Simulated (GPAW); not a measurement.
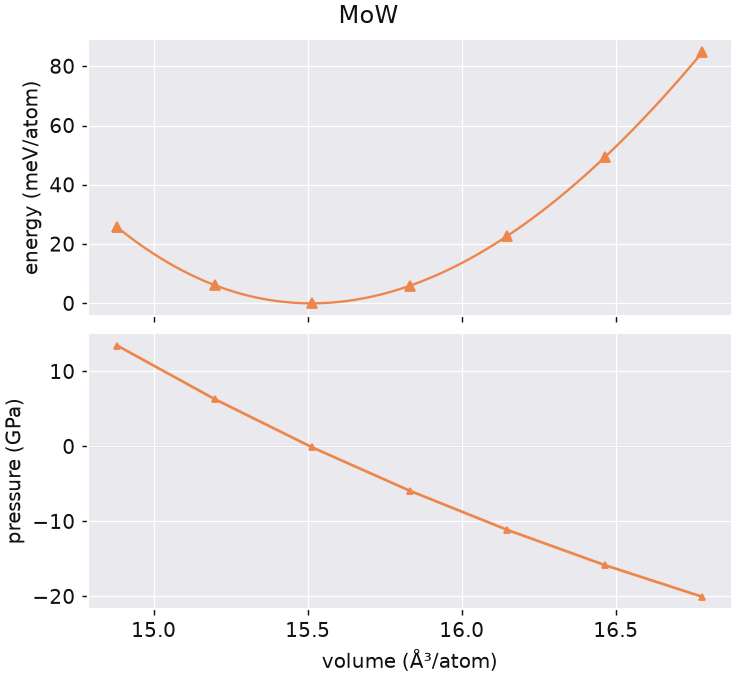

The plot gives the computed energy and pressure against volume for MoW, space group Cmmm (No. 65).

Cell as given: a = 2.736 Å, b = 2.736 Å, c = 4.487 Å, α = 90.00°, β = 90.00°, γ = 109.49°; 2 atoms.

Calculation (GPAW 26.7.0): PAW DFT in plane waves, on a grid or in atomic orbitals, no spin polarisation; energies at scaled volumes of the given cell, shape and fractions fixed, counted from the fit's minimum, third-order Birch-Murnaghan fit. Level: PBEsol.

- k mesh: 8×8×5
- occupations: Fermi–Dirac
- smearing width: 0.05 eV
- potentials: PAW data sets made by gpaw setup for the functional
- wave cutoff: 600 eV
- program settings: basis pw

The numbers behind the figure:

```json
{"volume (Å³/atom)": "14.88", "energy (meV/atom)": "25.68", "pressure (GPa)": "13.46"}
{"volume (Å³/atom)": "15.20", "energy (meV/atom)": "6.14", "pressure (GPa)": "6.32"}
{"volume (Å³/atom)": "15.51", "energy (meV/atom)": "0.00", "pressure (GPa)": "-0.12"}
{"volume (Å³/atom)": "15.83", "energy (meV/atom)": "5.94", "pressure (GPa)": "-5.91"}
{"volume (Å³/atom)": "16.15", "energy (meV/atom)": "22.75", "pressure (GPa)": "-11.13"}
{"volume (Å³/atom)": "16.46", "energy (meV/atom)": "49.35", "pressure (GPa)": "-15.83"}
{"volume (Å³/atom)": "16.78", "energy (meV/atom)": "84.78", "pressure (GPa)": "-20.06"}
```

Note: the atomic fractions, and in a volume scan the shape, are frozen while scaling, which makes layered, chain and framework solids too stiff.

The PBEsol equation of state behind this (2 atoms in its input) took 3 min on one thread of Arm Neoverse V2. The host was shared, so the time is rough.
